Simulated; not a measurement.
# SrAl$_{17}$N$_{18}$ (cell with a defect): what the fields show

Input

```
crystal:
  lattice:
    - [4.6706711409, 2.6966132405, -4.9836450386]
    - [0.0, -5.393226481, -4.9836450386]
    - [-4.6706711409, 2.6966132405, -4.9836450386]
  atoms:
    - { symbol: Sr, position: [0.0558815908, 0.3892149242, 0.0558815908], spin: 0.2 }
    - { symbol: Al, position: [0.0558815908, 0.0558815908, 0.3892149242] }
    - { symbol: Al, position: [0.3892149242, 0.3892149242, 0.7225482575] }
    - { symbol: Al, position: [0.7225482575, 0.3892149242, 0.3892149242] }
    - { symbol: Al, position: [0.3892149242, 0.0558815908, 0.0558815908] }
    - { symbol: Al, position: [0.0558815908, 0.7225482575, 0.7225482575] }
    - { symbol: Al, position: [0.3892149242, 0.7225482575, 0.3892149242] }
    - { symbol: Al, position: [0.7225482575, 0.0558815908, 0.7225482575] }
    - { symbol: Al, position: [0.7225482575, 0.7225482575, 0.0558815908] }
    - { symbol: Al, position: [0.7781038131, 0.1114371464, 0.1114371464] }
    - { symbol: Al, position: [0.7781038131, 0.7781038131, 0.4447704797] }
    - { symbol: Al, position: [0.1114371464, 0.1114371464, 0.7781038131] }
    - { symbol: Al, position: [0.4447704797, 0.1114371464, 0.4447704797] }
    - { symbol: Al, position: [0.1114371464, 0.7781038131, 0.1114371464] }
    - { symbol: Al, position: [0.7781038131, 0.4447704797, 0.7781038131] }
    - { symbol: Al, position: [0.1114371464, 0.4447704797, 0.4447704797] }
    - { symbol: Al, position: [0.4447704797, 0.7781038131, 0.7781038131] }
    - { symbol: Al, position: [0.4447704797, 0.4447704797, 0.1114371464] }
    - { symbol: "N", position: [0.9285628536, 0.2618961869, 0.9285628536], spin: 0.2 }
    - { symbol: "N", position: [0.9285628536, 0.9285628536, 0.2618961869] }
    - { symbol: "N", position: [0.2618961869, 0.2618961869, 0.5952295203] }
    - { symbol: "N", position: [0.5952295203, 0.2618961869, 0.2618961869] }
    - { symbol: "N", position: [0.2618961869, 0.9285628536, 0.9285628536] }
    - { symbol: "N", position: [0.9285628536, 0.5952295203, 0.5952295203] }
    - { symbol: "N", position: [0.2618961869, 0.5952295203, 0.2618961869] }
    - { symbol: "N", position: [0.5952295203, 0.9285628536, 0.5952295203] }
    - { symbol: "N", position: [0.5952295203, 0.5952295203, 0.9285628536] }
    - { symbol: "N", position: [0.9841184092, 0.3174517425, 0.3174517425], spin: 0.2 }
    - { symbol: "N", position: [0.9841184092, 0.9841184092, 0.6507850758] }
    - { symbol: "N", position: [0.3174517425, 0.3174517425, 0.9841184092], spin: 0.2 }
    - { symbol: "N", position: [0.6507850758, 0.3174517425, 0.6507850758] }
    - { symbol: "N", position: [0.3174517425, 0.9841184092, 0.3174517425] }
    - { symbol: "N", position: [0.9841184092, 0.6507850758, 0.9841184092], spin: 0.2 }
    - { symbol: "N", position: [0.3174517425, 0.6507850758, 0.6507850758] }
    - { symbol: "N", position: [0.6507850758, 0.9841184092, 0.9841184092] }
    - { symbol: "N", position: [0.6507850758, 0.6507850758, 0.3174517425] }
  host:
    lattice:
      - [3.1137807606, 0.0, 0.0]
      - [-1.5568903803, 2.6966132405, 0.0]
      - [0.0, 0.0, 4.9836450386]
    atoms:
      - { symbol: Al, position: [0.6666666667, 0.3333333333, 0.4990218942] }
      - { symbol: Al, position: [0.3333333333, 0.6666666667, 0.9990218942] }
      - { symbol: "N", position: [0.6666666667, 0.3333333333, 0.8809781058] }
      - { symbol: "N", position: [0.3333333333, 0.6666666667, 0.3809781058] }
basis:
  ecutwfc: 420
  xc_grid: 2
kpoints:
  mp_grid: { grid: [2, 2, 2], shift: [0.5, 0.5, 0.5] }
hamiltonian:
  xc: pbesol
scf:
  occupations: { method: gaussian, width: 0.02 }
  lower_state_search: "off"
output:
  forces: true
  stress: false
  eigenvalues: true
  populations: true
  charged_corrections:
    defect_position: [0.05588159, 0.38921492, 0.05588159]
    epsilon: [[8.2039, 0.0, 0.0], [0.0, 8.2039, 0.0], [0.0, 0.0, 9.7608]]
  write_density: true
  write_potential: true
  elf: true
  volumetric_format: npy
magnetization:
  spin_polarized: true
relax:
  adjacent_minimum: "off"
  f_tol: 0.03
  max_steps: 40
```

Run with:

```sh
dft run input.yaml --threads 8 --pin off --max-ram 16384MiB --backend cpu --events-out ev --progress --plain --runs-dir out
```

The fields are those of the run's last geometry, not of the input's.

Spin-polarised.

Level of theory: DFT PBEsol, scalar-relativistic, plane waves, PAW.

In a PAW calculation such maps are meaningful between the atoms, not at the nuclei.

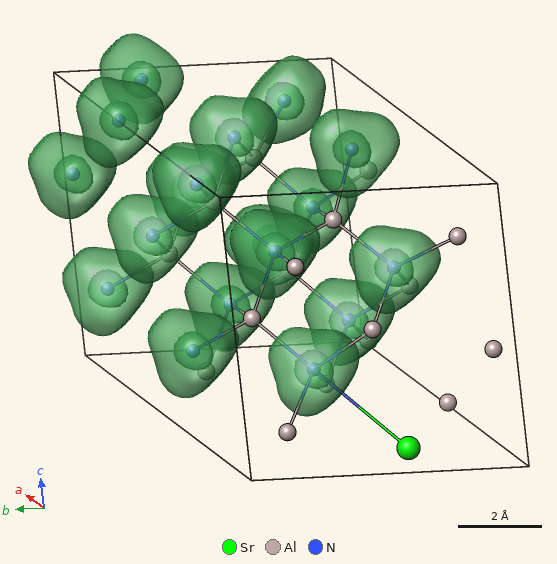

Figure 1. Isosurface of the ELF at 0.7 (green), seen at an oblique angle. Core shells and regions of very low density are left out. Sticks mark near contacts.

**Identify the bonds, lone pairs and shells in this picture.**

At this value the surface marks out 18 regions on N in which the atom's valence shell and bonds are merged, counted in one cell of 36 atoms. Regions shared between cells count once. Profiles from the grid: Al–N (1.83 Å): the ELF peaks at about 0.90 in the valence shell of N, 0.7 Å from its nucleus, and is about 0.85 at the midpoint. Sr–N (2.26 Å): the ELF peaks at about 0.80 in the valence shell of N, 0.6 Å from its nucleus, and drops to about 0.20 between the two atoms; no shared electron pair shows on this line.

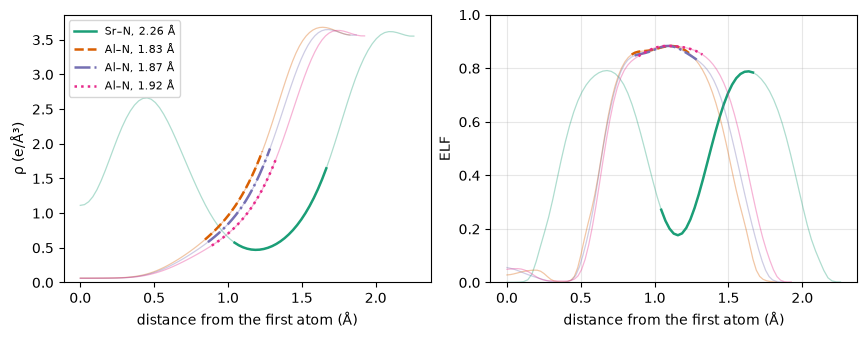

Figure 2. Valence charge density (pseudo) and ELF along straight lines between neighbouring atoms. Thin, pale parts lie inside the atomic spheres.

**Compare the contacts.**

Sr–N (2.26 Å): the density is about 0.49 e/Å³ at the midpoint; the ELF peaks at about 0.80 in the valence shell of N, 0.6 Å from its nucleus, and drops to about 0.20 between the two atoms (no shared electron pair shows on this line).
Al–N (1.83 Å): ρ at the midpoint is about 0.75 e/Å³; the ELF peaks at about 0.90 in the valence shell of N, 0.7 Å from its nucleus, and is about 0.85 at the midpoint.
Al–N (1.87 Å): ρ is about 0.71 e/Å³ halfway; the ELF peaks at about 0.90 in the valence shell of N, 0.8 Å from its nucleus, and is about 0.85 at the midpoint.
Al–N (1.92 Å): ρ at the midpoint is about 0.64 e/Å³; the ELF peaks at about 0.90 between the atoms.

**Does the calculation give a band gap?**

It has no gap at the Fermi level in this calculation.

Time and hardware: the PBEsol relaxation behind this (36 atoms in its input) took 68 s on 8 threads of Arm Neoverse N1, with a peak memory of 1.1 GiB. The machine was shared with other jobs. The program was a development build.
